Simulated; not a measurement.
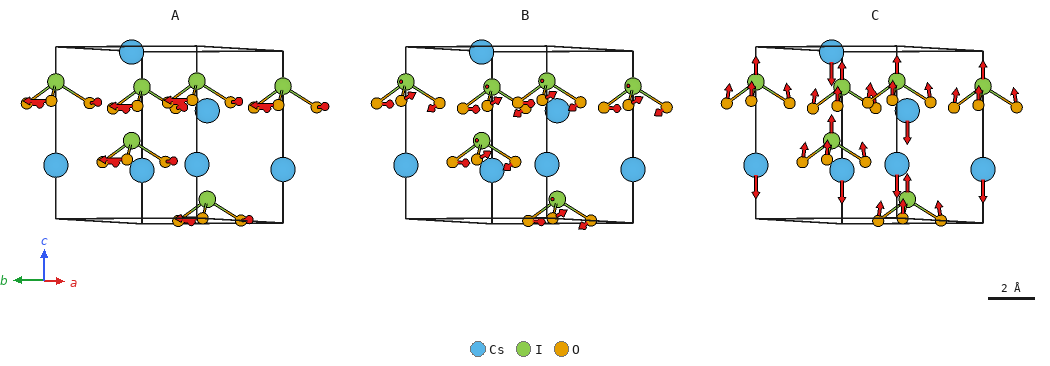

Modes of a crystal of CsIO3 relaxed at 6 GPa, space group R3m (No. 160), at the zone centre (one member of each degenerate set). The red arrows are the displacements of the atoms (eigenvector over the root of the mass), of arbitrary overall length and sign. A ball-and-stick model of the conventional cell (3 times the calculation's cell), seen from a free direction. Lengths and directions refer to the drawn axes. Only the shorter bonds are drawn.

Theory: DFT PBEsol, scalar-relativistic, plane waves, PAW.

Frequencies are those without the non-analytic (LO–TO) term.

Question: Which are infrared-active and which Raman-active?

Answer: A is A₂, silent by symmetry (neither infrared- nor Raman-active) (174 cm⁻¹). B is E, infrared- and Raman-active by symmetry (292 cm⁻¹). C is A₁, infrared- and Raman-active by symmetry (115 cm⁻¹).

Time and hardware: the PBEsol phonon run behind this took 3.2 min of wall time on 2 threads (processor not recorded). The program was a development build.
